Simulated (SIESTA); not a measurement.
# Energy of MnO2 along an even scaling of the cell

System: MnO2 (P4₂/mnm, 6 atoms in the cell).
Method: Kohn-Sham DFT of a periodic cell, PBEsol, PseudoDojo 0.4 standard, converted to PSML, spin-polarised (SIESTA 5.4.2).

The 7 runs differ only in the geometry, by an even scaling of the cell at fixed fractional positions. The structure derives from a Materials Project entry.

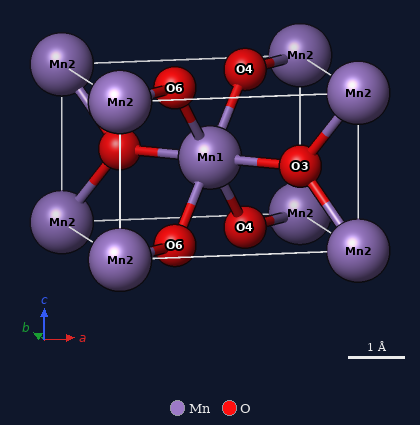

Figure 1. The structure of run 4 (ball-and-stick view of the cell of the calculation, seen slightly off an axis; atoms are numbered from 1 in the order of the input). An atom can appear more than once, as a periodic image.

### Input of run 4
```
SystemName                      MnO2
SystemLabel                     MnO2
NumberOfSpecies                 2
NumberOfAtoms                   6
%block ChemicalSpeciesLabel
  1  25 Mn
  2   8 O
%endblock ChemicalSpeciesLabel

LatticeConstant                 1.0 Ang
%block LatticeVectors
     4.4004184607     0.0000000000     0.0000000000
     0.0000000000     4.4004184607     0.0000000000
     0.0000000000     0.0000000000     2.8670779400
%endblock LatticeVectors
AtomicCoordinatesFormat         Fractional
%block AtomicCoordinatesAndAtomicSpecies
     0.5000000000     0.5000000000     0.5000000000  1  Mn
     0.0000000000     0.0000000000     0.0000000000  1  Mn
     0.8049161500     0.1950838500     0.5000000000  2  O
     0.6950838500     0.6950838500     0.0000000000  2  O
     0.1950838500     0.8049161500     0.5000000000  2  O
     0.3049161500     0.3049161500     0.0000000000  2  O
%endblock AtomicCoordinatesAndAtomicSpecies

%block kgrid.MonkhorstPack
    6   0   0  0.0
    0   6   0  0.0
    0   0   9  0.0
%endblock kgrid.MonkhorstPack
XC.Functional                   GGA
XC.Authors                      PBEsol
PAO.BasisSize                   DZP
PAO.EnergyShift                 0.003 Ry
Mesh.Cutoff                     800 Ry
Spin                            polarized
%block DM.InitSpin
    1   4.000
    2   4.000
    3   0.000
    4   0.000
    5   0.000
    6   0.000
%endblock DM.InitSpin
OccupationFunction              FD
ElectronicTemperature           0.05 eV
MaxSCFIterations                200
SCF.MustConverge                false
SCF.Mixer.Method                Pulay
SCF.Mixer.Weight                0.1
SCF.Mixer.History               10
SCF.DM.Tolerance                5.0e-05
SCF.H.Tolerance                 1.0e-03 eV
WriteForces                     true
Charge.Mulliken                 end
%block PAO.Basis
  Mn 5
  n=3 0 2
    2.738 0.000
  n=4 0 2
    7.595 0.000
  n=3 1 2
    3.070 0.000
  n=4 1 1
    7.595
  n=3 2 2
    5.098 0.000
%endblock PAO.Basis
```

Command:
```bash
siesta MnO2.fdf > MnO2.out 2>&1
```

Run 3 differs from it as follows:
```diff
-     4.4004184607     0.0000000000     0.0000000000
-     0.0000000000     4.4004184607     0.0000000000
-     0.0000000000     0.0000000000     2.8670779400
+     4.3708845610     0.0000000000     0.0000000000
+     0.0000000000     4.3708845610     0.0000000000
+     0.0000000000     0.0000000000     2.8478352264
```

### Results, with one run withheld

| run | volume per atom (Å³) | free energy per atom, from the lowest run given (meV) | pressure (GPa) |
| --- | --- | --- | --- |
| 1 | 8.698 | 27.72 | 17.43 |
| 2 | 8.883 | 11.50 | 10.77 |
| 3 | 9.068 | ? | ? |
| 4 | 9.253 | 0.00 | −0.23 |
| 5 | 9.438 | 2.97 | −4.82 |
| 6 | 9.623 | 10.98 | −8.97 |
| 7 | 9.808 | 23.55 | −12.72 |

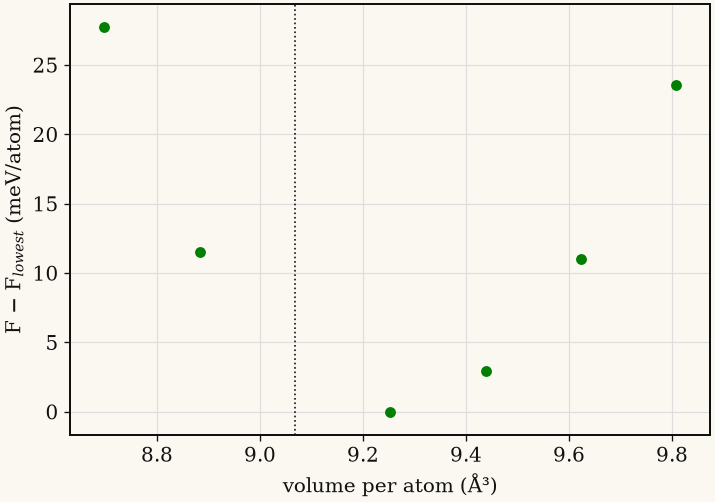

Figure 2. Free energy per atom of the runs given; the dotted line marks run 3.

Estimate the energy of run 3 from the others.

A cubic polynomial in V^(−2/3) (the Birch–Murnaghan form), fitted to the 6 runs given, misses them by at most 0.06 meV per atom. With x = V^(−2/3) − 0.22661 Å⁻², it reads F = −0.0031117 − 277.87 x + 3.0859e+05 x² + 6.5214e+05 x³ (meV per atom). At run 3 it gives 2.56 meV per atom, and the run itself gives 2.60. The slope of the fit gives a pressure −dF/dV of 4.91 GPa there, and the run prints 4.83 GPa. The two needn't agree exactly: the fit is approximate, and the printed stress carries an error of its own. The fit has its minimum at 9.243 Å³ per atom, where V d²F/dV² gives 246 GPa. Cell shape and fractional positions are held, so this is the stiffness under even scaling; the relaxed bulk modulus wasn't computed.

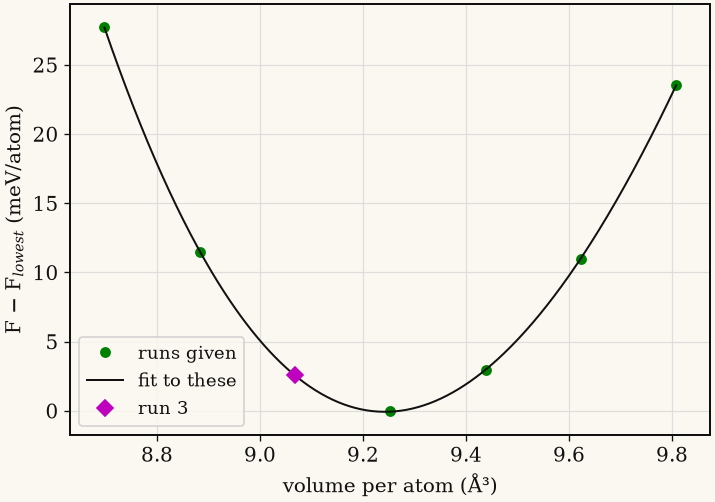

Figure 3. The fit and the withheld run.

### Some lines of the output (run 3)
```
[...]
outcell: Cell volume (Ang**3)        :     54.4068
stepf: Fermi-Dirac step function
siesta: Etot    =     -7679.439057
siesta: FreeEng =     -7679.439981
        iscf     Eharris(eV)        E_KS(eV)     FreeEng(eV)     dDmax    Ef(eV) dHmax(eV)
siesta: E_KS(eV) =            -7714.1154
siesta: E_KS - E_eggbox =     -7714.1154
siesta: Etot    =     -7714.115441
siesta: FreeEng =     -7714.126475
siesta:         Fermi =      -6.007742
siesta: Cell volume =         54.406844 Ang**3
    Orbital volume contribution        =           3.027849 eV
```

Notes: Points of doubt noted for this run: mulliken charges mean little with such far-reaching orbitals. With a small basis of atomic orbitals these values can differ much from converged plane-wave results.

Time and hardware: 7 timed runs behind this (PBEsol single point; inputs of 6 atoms) took 3.3 to 3.8 min of wall time each (median 3.6 min), on one thread of Arm Neoverse V1. The hosts were shared, so the times are rough.
